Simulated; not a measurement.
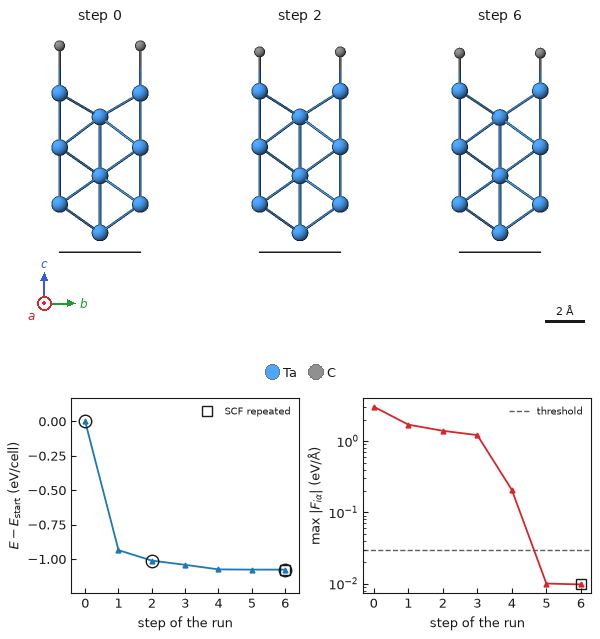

Frames of a constrained relaxation of a slab of composition Ta6C (cut from the Fm-3m phase), marked on the history of the run. The picture is a ball-and-stick view of the 2 × 1 repeat of the cell, outlined in the plane, without the vacuum, seen along the a axis.

Case: C put at a top Ta site. The slab is the (1 1 0) face of Ta with C on it. 3 atoms are held fixed.

Computed with DFT PBEsol, scalar-relativistic, plane waves, PAW. Set-up: plane-wave cutoff 420 eV; k-point mesh 10 × 7 × 1; occupations gaussian; smearing width 0.1 eV; no spin polarisation; dipole correction; atoms relaxed in a fixed cell; force threshold 0.03 eV/Å; at most 70 steps.

Q: Describe the path.

A: After 5 accepted moves (6 points after the start) the energy has fallen by 1.076 eV per cell of the calculation. Largest force component left free by the constraints: 3.1 eV/Å at the start, 0.0098 eV/Å at the end. 1 step only repeated the SCF at the same geometry. The atom that moves furthest is the C atom (0.38 Å along the normal (−c)). By element the largest moves are C 0.38 Å, Ta 0.13 Å. The cell stays as it was. Near-neighbour distances that change, for instance: C–Ta 2.460 → 1.947 Å, Ta–Ta 2.801 → 2.901 Å, Ta–Ta 2.833 → 2.907 Å, Ta–Ta 3.006 → 2.973 Å. Cost: 4.3 min on 1 thread of Intel(R) Xeon(R) Platinum 8259CL CPU @ 2.50GHz (Skylake/Cascade Lake), with other jobs on the host, peak memory 0.69 GiB. From step 0 to 2: the C atom moves most (0.32 Å), energy −1.010 eV per cell of the calculation. From step 2 to 6: the C atom moves most (0.07 Å), energy −65.5 meV per cell of the calculation.

| step | E − E(0), meV/atom | largest force component, eV/Å | note |
| --- | --- | --- | --- |
| 0 | 0.00 | 3.0508 |  |
| 1 | -133.49 | 1.7073 |  |
| 2 | -144.32 | 1.3980 |  |
| 3 | -148.71 | 1.2164 |  |
| 4 | -153.44 | 0.2077 |  |
| 5 | -153.68 | 0.0100 |  |
| 6 | -153.68 | 0.0098 | same geometry, SCF repeated |

Limits of the set-up: the periodic images lie only 3.0 Å apart, so the values are limited by the cell's size.
